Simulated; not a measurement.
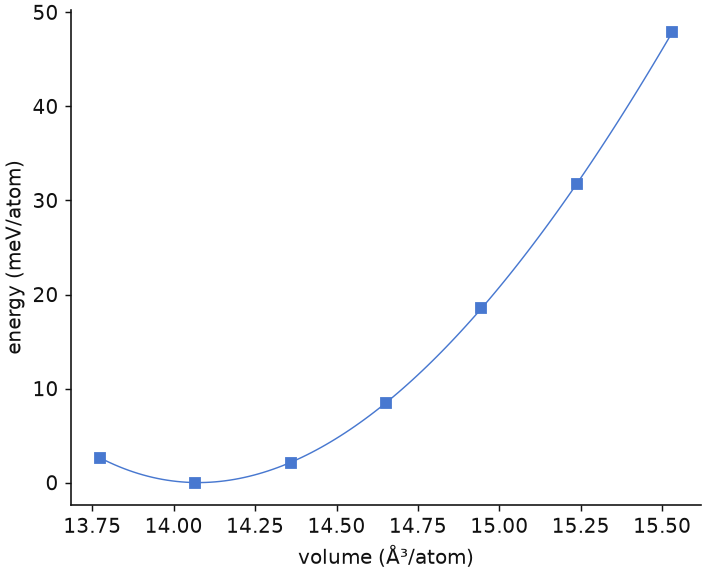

The plot gives the computed energy against volume.

How it was computed, with an electronic-structure code: plane-wave DFT, no spin polarisation; energies at scaled volumes of the given cell, shape and fractions fixed, counted from the fit's minimum, third-order Birch-Murnaghan fit. Level: r2SCAN.

Question: For which of these solids was it computed?
A. Na, P6_3/mmc (No. 194)
B. TaRu, Pm-3m (No. 221)
C. Cu₃Sn, Fm-3m (No. 225)

Answer: C, Cu₃Sn: energy from 0.01 meV/atom to 47.90 meV/atom, V0 14.07 Å³/atom, B0 125 GPa. The others give: Na, energy from 0.00 meV/atom to 5.94 meV/atom, V0 37.83 Å³/atom, B0 7.6 GPa; TaRu, energy from 1.13 meV/atom to 94.77 meV/atom, V0 15.71 Å³/atom, B0 269 GPa.

For Na, limits of the calculation: the atomic fractions, and in a volume scan the shape, are frozen while scaling, which makes layered, chain and framework solids too stiff.

Cost: 3 timed runs behind this (r2SCAN equation of state; inputs of 2 to 4 atoms) took 16 to 39 s of wall time each, on 2 threads of Arm Neoverse V1 or Arm Neoverse V2. The hosts were shared, so the times are rough. The program was a development build.
